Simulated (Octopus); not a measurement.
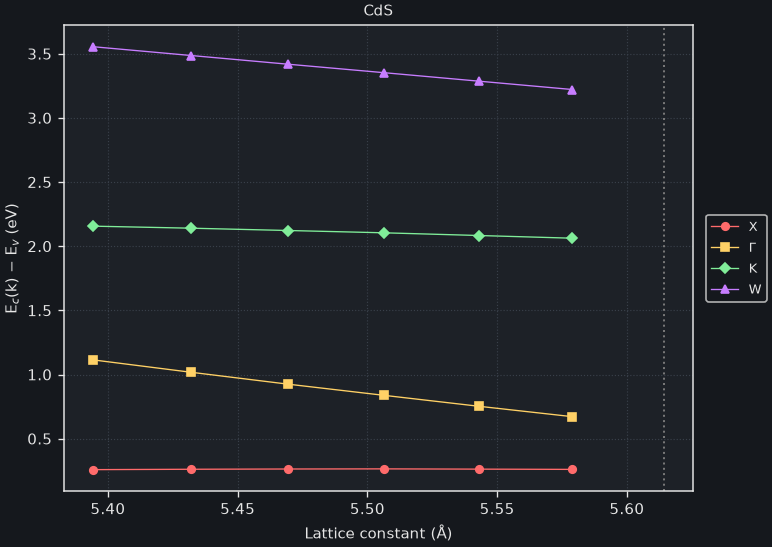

Lowest conduction level at each named k point, counted from the valence-band top at L. One run is left out (dotted line).

System: rocksalt CdS, space group Fm-3m, 2 atoms in the primitive cell. The cell is scaled uniformly. Method: PBE, pseudodojo_pbe (PseudoDojo 0.5, PBE), no spin polarisation, no spin-orbit coupling, 8×8×8 k mesh (Octopus 16.4).

| cell | X (eV) | Γ (eV) | K (eV) | W (eV) |
| --- | --- | --- | --- | --- |
| a = 5.394 Å | 0.26 | 1.11 | 2.16 | 3.56 |
| a = 5.432 Å | 0.26 | 1.02 | 2.14 | 3.49 |
| a = 5.470 Å | 0.26 | 0.93 | 2.12 | 3.42 |
| a = 5.506 Å | 0.27 | 0.84 | 2.10 | 3.35 |
| a = 5.543 Å | 0.26 | 0.75 | 2.08 | 3.29 |
| a = 5.579 Å | 0.26 | 0.67 | 2.06 | 3.22 |

Question: Estimate the values at a = 5.614 Å.

Answer: Fits through the other points against the logarithm of the volume give 0.26 eV at X, 0.59 eV at Γ, 2.05 eV at K and 3.16 eV at W (straight lines). The run itself gives 0.26, 0.59, 2.04 and 3.16 eV, within 0.01 eV of the estimates.

LDA, GGA and most meta-GGA functionals understate gaps. The usual form of CdS is wurtzite or zincblende.

Wall times with 2 atoms in the input: PBE single point, 7 min; PBE equation of state (6 runs), 7.8 to 8.1 min each. They ran on one thread of Arm Neoverse V1. Launch command: `OMP_NUM_THREADS=1 octopus > out.log`. The times give a sense of scale, and aren't a controlled comparison. The hosts were shared, so the times are rough.
